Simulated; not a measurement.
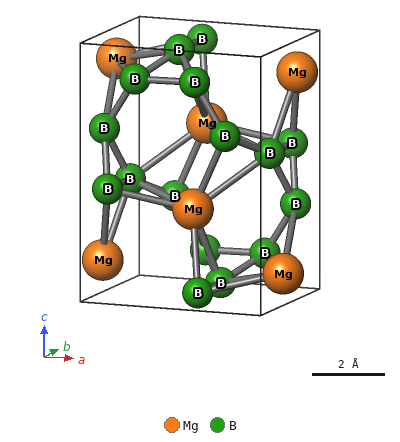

The structure as given in the input (ball-and-stick view of the cell of the calculation, seen slightly off an axis). An atom can appear more than once, as a periodic image.

## Band-structure calculation, with input and output: MgB₄

System: MgB₄ (Pnma, 20 atoms in the cell).
Method: DFT, PBE, plane waves, PAW, no spin polarisation.

The structure derives from a Materials Project entry. The geometry comes from this level: r2SCAN.

### The input
```yaml
crystal:
  lattice:
    - [5.4827684966, 0.0, 0.0]
    - [0.0, 4.3796886404, 0.0]
    - [0.0, 0.0, 7.3991583953]
  atoms:
    - { symbol: Mg, position: [0.4568040409, 0.75, 0.638641089] }
    - { symbol: Mg, position: [0.5431959591, 0.25, 0.361358911] }
    - { symbol: Mg, position: [0.9568040409, 0.75, 0.861358911] }
    - { symbol: Mg, position: [0.0431959591, 0.25, 0.138641089] }
    - { symbol: B, position: [0.7785753749, 0.75, 0.1523511676] }
    - { symbol: B, position: [0.2214246251, 0.25, 0.8476488324] }
    - { symbol: B, position: [0.2785753749, 0.75, 0.3476488324] }
    - { symbol: B, position: [0.7214246251, 0.25, 0.6523511676] }
    - { symbol: B, position: [0.947785442, 0.75, 0.3522374052] }
    - { symbol: B, position: [0.052214558, 0.25, 0.6477625948] }
    - { symbol: B, position: [0.447785442, 0.75, 0.1477625948] }
    - { symbol: B, position: [0.552214558, 0.25, 0.8522374052] }
    - { symbol: B, position: [0.3671407693, 0.9419188637, 0.937217768] }
    - { symbol: B, position: [0.6328592307, 0.4419188637, 0.062782232] }
    - { symbol: B, position: [0.8671407693, 0.5580811363, 0.562782232] }
    - { symbol: B, position: [0.1328592307, 0.0580811363, 0.437217768] }
    - { symbol: B, position: [0.6328592307, 0.0580811363, 0.062782232] }
    - { symbol: B, position: [0.3671407693, 0.5580811363, 0.937217768] }
    - { symbol: B, position: [0.1328592307, 0.4419188637, 0.437217768] }
    - { symbol: B, position: [0.8671407693, 0.9419188637, 0.562782232] }
kpoints:
  mp_grid: { grid: [6, 6, 4] }
  band_path:
    path:
      - [[0.0, 0.0, 0.0], [0.5, -8.93887431769e-35, -2.887751312748e-35], [0.5, 0.5, 1.666462004751e-34], [3.915656004821e-51, 0.5, 1.955237136026e-34], [0.0, 0.0, 0.0], [-5.126200687341e-52, 8.831533263337e-51, 0.5], [0.5, -8.93887431769e-35, 0.5], [0.5, 0.5, 0.5], [6.29351937659e-51, 0.5, 0.5], [-5.126200687341e-52, 8.831533263337e-51, 0.5]]
      - [[0.5, -8.93887431769e-35, -2.887751312748e-35], [0.5, -8.93887431769e-35, 0.5]]
      - [[3.915656004821e-51, 0.5, 1.955237136026e-34], [6.29351937659e-51, 0.5, 0.5]]
      - [[0.5, 0.5, 1.666462004751e-34], [0.5, 0.5, 0.5]]
    npoints: 10
hamiltonian:
  xc: pbe
scf:
  occupations: { method: fermi_dirac, width: 0.02 }
  n_extra_bands: 9
output:
  forces: true
  stress: true
  eigenvalues: true
  write_density: true
  write_potential: true
  elf: true
  volumetric_format: npy
```

Machine: 1 × NVIDIA H100 80GB HBM3, 2 threads of AMD EPYC (Zen 3), 1656 GiB of memory available, shared host.

### The program's output
```
scf.n_extra_bands = 9 over 44 filled bands (N_el = 88.0): the run solves 53 bands
Engine: dft, x86_64-unknown-linux-gnu
Pseudopotentials: kind: paw
Pseudopotential: Mg, paw, valence charge 10, recommended cutoff 420 eV (normal), Mg.paw
Pseudopotential: B, paw, valence charge 3, recommended cutoff 420 eV (normal), B.paw
Functional definition: PBE
  parameter kappa = 0.804
  parameter beta = 0.06672455060314922
  exchange = pbe_x(kappa = kappa, mu = beta*pi^2/3)
  correlation = pbe_c(beta = beta)
Crystal: 20 atoms, lattice volume = 177.675 Å³
Basis set: ecut = 420 eV, 3465 PW (Γ), exchange–correlation on 80×60×100 points (8 copies of the dense FFT grid, shifted against one another)
Bands: 53, of which v1, the nominal top of the filled ones, is band 44 counted from 1 (43 counted from 0)
Symmetry: 8 space group operations
Space group: Pnma (ITA 62), of the structure as read, at distance tolerance 5.6e-5 Å
k-points: 48 of 144
Non-local potential: Mg, projectors of the file, l = 0: 3, l = 1: 2, l = 2: 1
Non-local potential: B, projectors of the file, l = 0: 2, l = 1: 2, l = 2: 1
PAW form: soft (Blöchl's): semilocal exchange-correlation on the pseudo side does not see the compensation charge
PAW one-centre angular grid: Mg, 110 points (default); XC on 64 Gauss nodes
PAW one-centre angular grid: B, 110 points (default); XC on 64 Gauss nodes
Initial density: superposition of atomic densities (neutral atoms: chi_scale 0, normalization atom), corrected by the library's trained network
Initial wavefunctions: pseudopotential atomic-orbital guess
Functional: x = pbe(κ = 0.804, μ = 0.2195149727645171), c = pbe(β = 0.06672455060314922)
SCF iter   1: F=—  HF=-10192.633036 eV  |F-HF|=—  |Δ(HF+E_count)|=         —  Δρ=4.59e-3  dr2=3.66e-2  ethr=1.77e-3  ⟨swp⟩=8.5  Hψ=12662  notcnv=0  defer=1
preconditioner: auto → Resta (q_TF=auto, 2.427 Å⁻¹)  ε∞=5.9  [insulator: Δε(μ)=0.388 eV  Ē_g=9.455 eV  σ=0.020 eV  W_gap=1.00  n_scr=38 (ndim 8)  ℏωp=20.8 eV  f_vac=0.000  D(μ)=0.00/eV (n_scr^D=0)  ε∞_Penn≈5.9]
SCF iter   2: F=—  HF=-10192.629096 eV  |F-HF|=—  |Δ(HF+E_count)|=   3.94e-3  Δρ=2.61e-3  dr2=1.08e-2  ethr=4.16e-5  ⟨swp⟩=2.7  Hψ=3421  notcnv=0  defer=96
SCF iter   3: F=—  HF=-10192.628183 eV  |F-HF|=—  |Δ(HF+E_count)|=   9.12e-4  Δρ=3.82e-4  dr2=3.16e-4  ethr=1.23e-5  ⟨swp⟩=2.0  Hψ=3633  notcnv=0  defer=96
SCF iter   4: F=—  HF=-10192.628221 eV  |F-HF|=—  |Δ(HF+E_count)|=   3.74e-5  Δρ=1.16e-4  dr2=2.60e-5  ethr=3.59e-7  ⟨swp⟩=2.0  Hψ=3369  notcnv=0  defer=96
SCF iter   5: F=—  HF=-10192.628195 eV  |F-HF|=—  |Δ(HF+E_count)|=   2.54e-5  Δρ=1.83e-5  dr2=4.30e-7  ethr=2.96e-8  ⟨swp⟩=2.0  Hψ=3668  notcnv=0  defer=96
SCF iter   6: F=-10192.628196 eV  HF=-10192.628196 eV  |F-HF|=3.02e-9  |Δ(HF+E_count)|=   2.62e-7  Δρ=3.98e-6  dr2=2.33e-8  ethr=1.14e-10  ⟨swp⟩=14.5  Hψ=21919  notcnv=0
SCF 1 converged in 6 iterations: F = -10192.628196 eV  dr2 = 2.33e-8
  greatest PAW one-centre occupation: 1.000 electrons in one spin orbital (limit 2), on the Mg atom at site 2 (counted from 0), in its partial waves of l = 0
NSCF: frozen V_eff on 124 k-points
SCF converged after 6 iterations
Free energy (F): -10192.628196 eV
Harris-Foulkes:  -10192.628196 eV  (|F-HF|=3.02e-9)
Internal energy: -10192.628195 eV  (E = F + TS)
E sigma→0 (E₀):  -10192.628195 eV
Entropy (-TS):   -0.000001 eV (-0.000 meV/atom)
Fermi energy:    10.122368 eV
--- Per-component energies (eV) ---
  E_band       = -1149.703874
  E_kinetic    = 1107.459451
  E_local      = -6491.538273  (includes V_loc(G=0)·N_el)
  E_nonlocal   = 561.808535
  E_hartree    = 2299.260648
  E_xc         = -639.151458
  E_vxc        = -771.826713  (∫ρ·V_xc dr)
  E_paw        = -2427.087886  (= ΣΔE_a)
  E_vpaw       = -154.122388  (= ΣTr[D̂ρ^β])
  E_aug_tail   = -0.000047  (compensation charges beyond the density's cutoff)
  E_ewald      = -4603.379163
  E_smearing   = -0.000001  (= −TS)
  E_closure    = 0.000000  (closes the sum)
  Σ components = -10192.628196   (vs F -10192.628196, Δ=0.00e0)
--- Forces (eV/Å), atoms counted from 1 ---
  atom   1  Mg    -0.02551300     0.00000000    -0.01421547
  atom   2  Mg     0.02551300     0.00000000     0.01421547
  atom   3  Mg    -0.02551300     0.00000000     0.01421547
  atom   4  Mg     0.02551300    -0.00000000    -0.01421547
  atom   5  B      0.03724378    -0.00000000     0.06680115
  atom   6  B     -0.03724378     0.00000000    -0.06680115
  atom   7  B      0.03724378    -0.00000000    -0.06680115
  atom   8  B     -0.03724378     0.00000000     0.06680115
  atom   9  B      0.00391801     0.00000000     0.01252366
  atom  10  B     -0.00391801     0.00000000    -0.01252366
  atom  11  B      0.00391801     0.00000000    -0.01252366
  atom  12  B     -0.00391801    -0.00000000     0.01252366
  atom  13  B      0.02728172     0.02035518     0.03111271
  atom  14  B     -0.02728172     0.02035518    -0.03111271
  atom  15  B      0.02728172    -0.02035518    -0.03111271
  atom  16  B     -0.02728172    -0.02035518     0.03111271
  atom  17  B     -0.02728172    -0.02035518    -0.03111271
  atom  18  B      0.02728172    -0.02035518     0.03111271
  atom  19  B     -0.02728172     0.02035518     0.03111271
  atom  20  B      0.02728172     0.02035518    -0.03111271
  max |Σ_I F_I| component: 1.04e-17 eV/Å
--- Stress (GPa, compression-positive) ---
        0.974672       0.000000       0.000000
        0.000000       2.039424      -0.000000
        0.000000      -0.000000       0.914581
  P = ⅓ Tr σ = 1.3096 GPa (13.096 kbar)
--- Band table (eV; the first three rows and the last of 48) ---
  k-point 0: bands = ["-66.6223", "-66.6213", "-66.6203", "-66.6193", "-33.4004", "-33.4001", "-33.3976", "-33.3959", "-33.3892", "-33.3885", "-33.3836", "-33.3820", "-33.3539", "-33.3520", "-33.3451", "-33.3420", "-5.4482", "-4.6760", "-2.5386", "-1.2718", "-0.0922", "0.3854", "0.8856", "1.0939", "1.3231", "1.7524", "2.1469", "2.1728", "2.6273", "3.5228", "3.6260", "5.0566", "5.0656", "5.3184", "6.2375", "6.4294", "6.4895", "6.5791", "6.6056", "6.8353", "7.0665", "7.6406", "8.0749", "9.9532", "10.7249", "10.9114", "11.2137", "11.5357", "12.3594", "12.4952", "13.4916", "13.6337", "14.7290"]
  k-point 1: bands = ["-66.6222", "-66.6215", "-66.6201", "-66.6194", "-33.4004", "-33.4002", "-33.3974", "-33.3962", "-33.3891", "-33.3885", "-33.3833", "-33.3822", "-33.3537", "-33.3524", "-33.3445", "-33.3424", "-5.3622", "-4.8307", "-2.3174", "-1.4211", "-0.1070", "0.2883", "0.9742", "1.0770", "1.0989", "1.5589", "2.3256", "2.6754", "2.7474", "3.7519", "3.8212", "4.5961", "4.9302", "5.1492", "5.3234", "6.0732", "6.3032", "6.3595", "7.1544", "7.1958", "7.7384", "8.1554", "8.1878", "9.6898", "10.4721", "11.0515", "11.0656", "11.4863", "12.0147", "12.2740", "13.9203", "14.2117", "14.4685"]
  k-point 2: bands = ["-66.6219", "-66.6219", "-66.6197", "-66.6197", "-33.4003", "-33.4003", "-33.3968", "-33.3968", "-33.3888", "-33.3888", "-33.3827", "-33.3827", "-33.3532", "-33.3532", "-33.3434", "-33.3434", "-5.1271", "-5.1271", "-1.8437", "-1.8437", "0.0360", "0.0360", "1.0231", "1.0231", "1.2232", "1.2232", "2.6749", "2.6749", "3.5466", "3.5466", "4.3778", "4.3778", "4.4310", "4.4310", "5.4795", "5.4795", "6.1744", "6.1744", "7.4964", "7.4964", "8.2093", "8.2093", "9.0435", "9.0435", "10.4858", "10.4858", "11.4008", "11.4008", "11.8635", "11.8635", "14.0939", "14.0939", "14.5950"]
  k-point 47: bands = ["-66.6208", "-66.6208", "-66.6208", "-66.6208", "-33.3970", "-33.3970", "-33.3970", "-33.3970", "-33.3890", "-33.3890", "-33.3890", "-33.3890", "-33.3469", "-33.3469", "-33.3469", "-33.3469", "-3.6578", "-3.6578", "-3.6578", "-3.6578", "-0.3717", "-0.3717", "-0.3717", "-0.3717", "2.7773", "2.7773", "2.7773", "2.7773", "3.6045", "3.6045", "3.6045", "3.6045", "5.9342", "5.9342", "5.9342", "5.9342", "7.1361", "7.1361", "7.1361", "7.1361", "7.8289", "7.8289", "7.8289", "7.8289", "11.7872", "11.7872", "11.7872", "11.7872", "13.4184", "13.4184", "13.4184", "13.4184", "14.9235"]
```

### File rho_z.tsv
```
# z_ang	rho[e/angstrom^3]
# format = dft-planar-average/11
# lattice	5.482768497	0.000000000	0.000000000
# lattice	0.000000000	4.379688640	0.000000000
# lattice	0.000000000	0.000000000	7.399158395
# sites	20
# site	12	2.504550805	3.284766480	4.725406575
# site	12	2.978217692	1.094922160	2.673751820
# site	12	5.245935053	3.284766480	6.373331018
# site	12	0.236833444	1.094922160	1.025827378
# site	5	4.268748538	3.284766480	1.127270421
# site	5	1.214019959	1.094922160	6.271887975
# site	5	1.527364289	3.284766480	2.572308777
# site	5	3.955404207	1.094922160	4.826849618
# site	5	5.196488163	3.284766480	2.606260354
# site	5	0.286280334	1.094922160	4.792898041
# site	5	2.455103915	3.284766480	1.093318844
# site	5	3.027664582	1.094922160	6.305839551
# site	5	2.012947844	4.125311348	6.934622716
# site	5	3.469820653	1.935467027	0.464535679
# site	5	4.754332092	2.444221613	4.164114877
# site	5	0.728436405	0.254377293	3.235043519
# site	5	3.469820653	0.254377293	0.464535679
# site	5	2.012947844	2.444221613	6.934622716
# site	5	0.728436405	1.935467027	3.235043519
# site	5	4.754332092	4.125311348	4.164114877
0.000000	3.560619e-1
0.147983	3.564852e-1
0.295966	3.616458e-1
0.443950	3.900076e-1
0.591933	4.788555e-1
0.739916	6.412449e-1
0.887899	8.056270e-1
1.035882	8.510532e-1
1.183865	7.302895e-1
1.331849	5.249190e-1
1.479832	3.561964e-1
1.627815	2.718025e-1
1.775798	2.449338e-1
1.923781	2.449338e-1
2.071764	2.718025e-1
2.219748	3.561964e-1
2.367731	5.249190e-1
2.515714	7.302895e-1
2.663697	8.510532e-1
2.811680	8.056270e-1
2.959663	6.412449e-1
3.107647	4.788555e-1
3.255630	3.900076e-1
3.403613	3.616458e-1
3.551596	3.564852e-1
3.699579	3.560619e-1
3.847562	3.564852e-1
3.995546	3.616458e-1
4.143529	3.900076e-1
4.291512	4.788555e-1
4.439495	6.412449e-1
4.587478	8.056270e-1
4.735461	8.510532e-1
4.883445	7.302895e-1
5.031428	5.249190e-1
5.179411	3.561964e-1
5.327394	2.718025e-1
5.475377	2.449338e-1
5.623360	2.449338e-1
5.771344	2.718025e-1
5.919327	3.561964e-1
6.067310	5.249190e-1
6.215293	7.302895e-1
6.363276	8.510532e-1
6.511259	8.056270e-1
6.659243	6.412449e-1
6.807226	4.788555e-1
6.955209	3.900076e-1
7.103192	3.616458e-1
7.251175	3.564852e-1
```

### File v_z.tsv
```
# z_ang	v_es[eV]	v_tot[eV]
# format = dft-planar-average/11
# xc	pbe
# density_cutoff_ev	1680
# datasets	Mg=:simpson_from_first_knot:soft	B=:simpson_from_first_knot:soft
# lattice	5.482768497	0.000000000	0.000000000
# lattice	0.000000000	4.379688640	0.000000000
# lattice	0.000000000	0.000000000	7.399158395
# sites	20
# site	12	2.504550805	3.284766480	4.725406575
# site	12	2.978217692	1.094922160	2.673751820
# site	12	5.245935053	3.284766480	6.373331018
# site	12	0.236833444	1.094922160	1.025827378
# site	5	4.268748538	3.284766480	1.127270421
# site	5	1.214019959	1.094922160	6.271887975
# site	5	1.527364289	3.284766480	2.572308777
# site	5	3.955404207	1.094922160	4.826849618
# site	5	5.196488163	3.284766480	2.606260354
# site	5	0.286280334	1.094922160	4.792898041
# site	5	2.455103915	3.284766480	1.093318844
# site	5	3.027664582	1.094922160	6.305839551
# site	5	2.012947844	4.125311348	6.934622716
# site	5	3.469820653	1.935467027	0.464535679
# site	5	4.754332092	2.444221613	4.164114877
# site	5	0.728436405	0.254377293	3.235043519
# site	5	3.469820653	0.254377293	0.464535679
# site	5	2.012947844	2.444221613	6.934622716
# site	5	0.728436405	1.935467027	3.235043519
# site	5	4.754332092	4.125311348	4.164114877
0.000000	3.684750e0	-7.335763e0
0.147983	3.348050e0	-7.677041e0
0.295966	2.447232e0	-8.669536e0
0.443950	1.169691e0	-1.009449e1
0.591933	-3.371618e-1	-1.170216e1
0.739916	-1.679256e0	-1.304613e1
0.887899	-2.265379e0	-1.357693e1
1.035882	-1.867645e0	-1.305347e1
1.183865	-6.228084e-1	-1.154530e1
1.331849	1.327540e0	-9.226259e0
1.479832	3.742763e0	-6.417023e0
1.627815	5.925042e0	-3.911301e0
1.775798	7.190658e0	-2.443485e0
1.923781	7.190658e0	-2.443485e0
2.071764	5.925042e0	-3.911301e0
2.219748	3.742763e0	-6.417023e0
2.367731	1.327540e0	-9.226259e0
2.515714	-6.228084e-1	-1.154530e1
2.663697	-1.867645e0	-1.305347e1
2.811680	-2.265379e0	-1.357693e1
2.959663	-1.679256e0	-1.304613e1
3.107647	-3.371618e-1	-1.170216e1
3.255630	1.169691e0	-1.009449e1
3.403613	2.447232e0	-8.669536e0
3.551596	3.348050e0	-7.677041e0
3.699579	3.684750e0	-7.335763e0
3.847562	3.348050e0	-7.677041e0
3.995546	2.447232e0	-8.669536e0
4.143529	1.169691e0	-1.009449e1
4.291512	-3.371618e-1	-1.170216e1
4.439495	-1.679256e0	-1.304613e1
4.587478	-2.265379e0	-1.357693e1
4.735461	-1.867645e0	-1.305347e1
4.883445	-6.228084e-1	-1.154530e1
5.031428	1.327540e0	-9.226259e0
5.179411	3.742763e0	-6.417023e0
5.327394	5.925042e0	-3.911301e0
5.475377	7.190658e0	-2.443485e0
5.623360	7.190658e0	-2.443485e0
5.771344	5.925042e0	-3.911301e0
5.919327	3.742763e0	-6.417023e0
6.067310	1.327540e0	-9.226259e0
6.215293	-6.228084e-1	-1.154530e1
6.363276	-1.867645e0	-1.305347e1
6.511259	-2.265379e0	-1.357693e1
6.659243	-1.679256e0	-1.304613e1
6.807226	-3.371618e-1	-1.170216e1
6.955209	1.169691e0	-1.009449e1
7.103192	2.447232e0	-8.669536e0
7.251175	3.348050e0	-7.677041e0
```

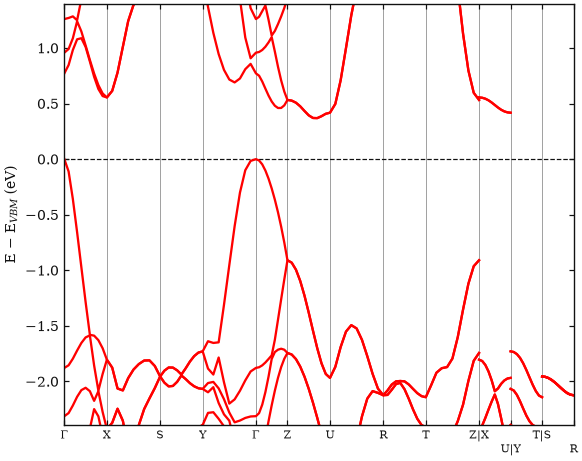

Band structure along Γ–X–S–Y–Γ–Z–U–R–T–Z|X–U|Y–T|S–R, with energies from the valence-band top. There is a gap of 0.37 eV on this path, indirect, from Γ to between Z and U.

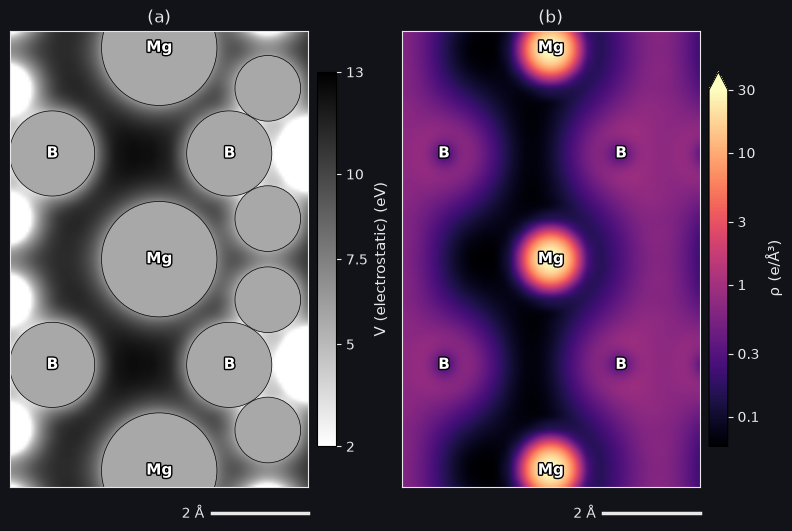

(a) electrostatic potential (local pseudopotential plus Hartree) felt by an electron; (b) valence charge density (pseudo) on the (001) plane of the conventional cell. Grey discs, where drawn, cover atomic cores. Atoms in the plane: Mg and B. Mg–B (2.63 Å): the density is about 0.19 e/Å³ at the midpoint, with its minimum of 0.14 e/Å³ about 1.1 Å from Mg. Away from the nuclei the density in this plane falls to 0.06 e/Å³ at its lowest. Outside the cores the potential energy rises away from the atoms and is highest about 1.7 Å from the nearest atoms; outside the discs it spans about 10 eV, and its zero is arbitrary. The fields are those of the smooth PAW valence density.

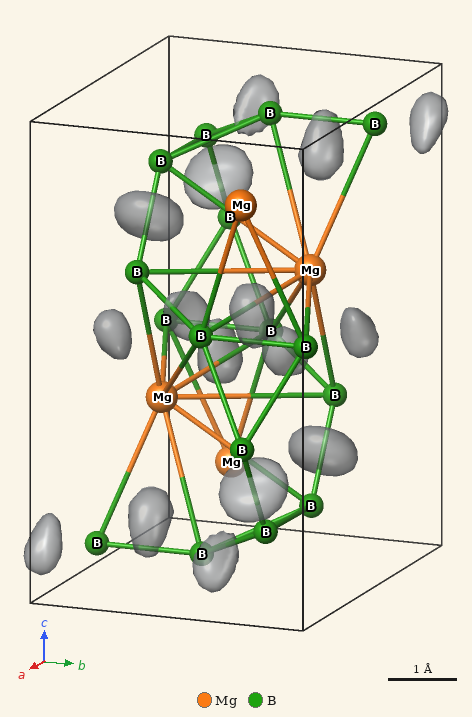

Isosurface of the electron localisation function at 0.85 (grey), seen slightly off an axis. Only the valence region is drawn (cores and ρ < 0.01 e/Å³ removed). Sticks mark near contacts. The outline is the cell set on symmetry axes. The ELF exceeds this value in 16 regions between bonded B–B atoms (shared pairs), counted in one cell of 20 atoms. Mg–B (2.36 Å): the ELF is about 0.55 at the midpoint.

### Key numbers

- outcome: converged
- space group (tolerance 0.01 Å): Pnma (62)
- electrons treated: 88
- free energy: −10192.6282 eV
- Fermi energy: 10.122 eV
- band gap: 0.37 eV
- pressure: 1.31 GPa
- largest force (length of the vector): 0.076 eV/Å
- wall time: 16 s (CPU time 8.8 s)
- peak memory: 1.3 GiB
